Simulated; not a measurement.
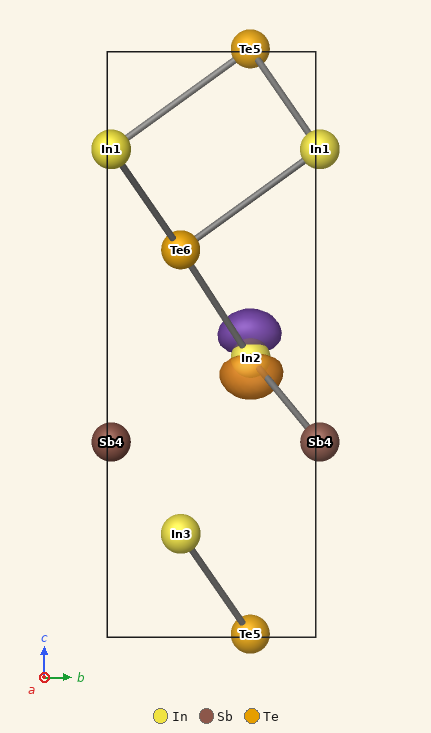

In₃SbTe₂: one atom of the 6-atom cell (and its periodic copies) was moved a little. Density after less density before, orange at +0.8 and purple at −0.8 e/Å³, seen along the a axis; cell a = 4.43 Å, b = 4.43 Å, c = 10.76 Å, α = 90.00°, β = 90.00°, γ = 120.00°. The lobes lie largely inside the PAW sphere, where the density is a smoothed one.

Space group P-3m1. No gap opens at this level; semilocal functionals can close small gaps. The cell comes from a database of computed structures, not from a measurement.

Method: DFT PBE, scalar-relativistic, plane waves, PAW.

### Which atom moved, and which way?

In2 moved towards the orange lobe, downwards in the picture. In the run the shift was 0.15 Å roughly along [1 0 −1] in the axes of the cell drawn.

### What restoring force does the calculation give for this move?

The force on it changes by 0.50 eV/Å along the move, against it: a stiffness of about 3.3 eV/Å² for this sublattice shift.

Run times: 2.7 min (moved atom) and 51 s (base cell), on 2 threads of Arm Neoverse N1, on a shared host.
